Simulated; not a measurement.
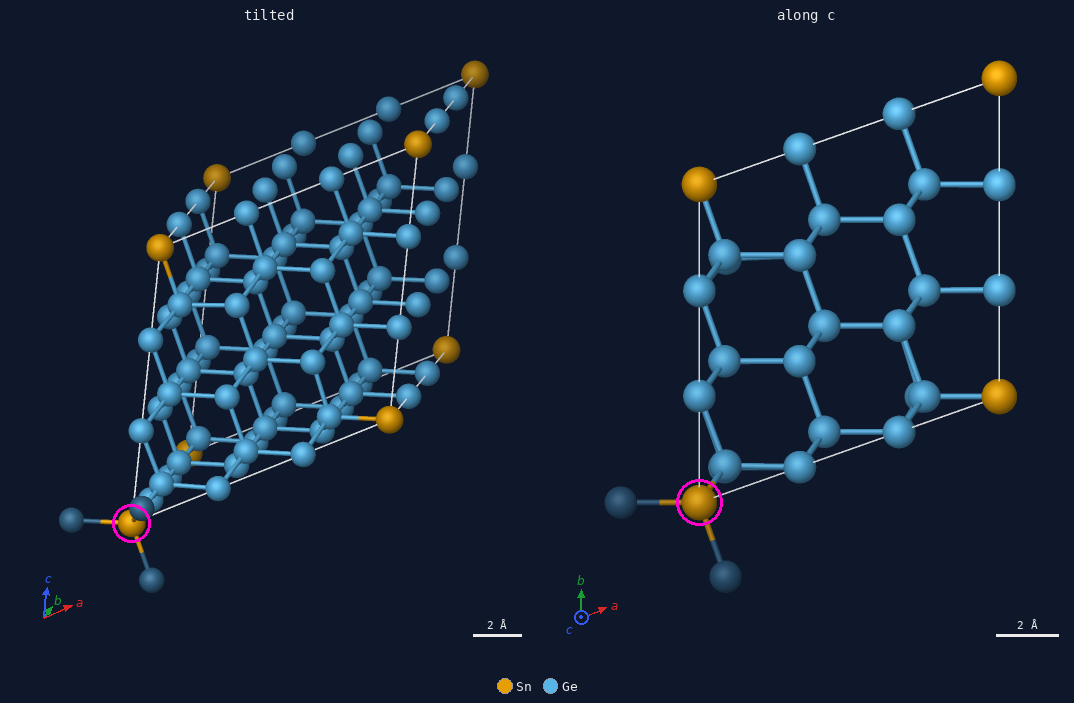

A ball-and-stick rendering, viewed slightly off an axis and along the c axis. Atoms at the boundary of the simulation cell (the box) are drawn once for each face, edge or corner they touch. The neighbours of the ringed atom that lie outside the box are added in fainter colours.

Cell dimensions are a = 12.001 Å, b = 12.001 Å, c = 12.001 Å, α = 60.00°, β = 60.00°, γ = 60.00°.

The composition is SnGe$_{53}$.

Q: What kind of lattice is this?

A: Face-centred cubic.

Q: One atom is circled. What is it, and what surrounds it?

A: It is the only tin atom in the cell, bonded to four Ge in a tetrahedral arrangement at about 2.6 Å.

Q: In how many dimensions do the bonds extend?

A: The bonds build a three-dimensional framework.

The model was built from a structure as deposited in the Crystallography Open Database, repeated into a supercell with a point defect put in. The atoms were relaxed in a fixed cell with the program, DFT, PBE, plane-wave PAW, scalar-relativistic, frozen cores.

At this level of theory the cell isn't at rest (compressed, at 4 GPa), so its distances can differ from those at equilibrium, the more so the softer the solid.

The run behind this (54 atoms in its input) took 7.4 min (wall time) on 4 threads of Arm Neoverse V1, with a peak memory of 5.4 GiB. The command was `dft run input.yaml --threads 4 --pin off --max-ram 8192MiB --backend cpu --events-out ev --progress --plain --runs-dir out`. The host was shared with other jobs. The program was a development build.
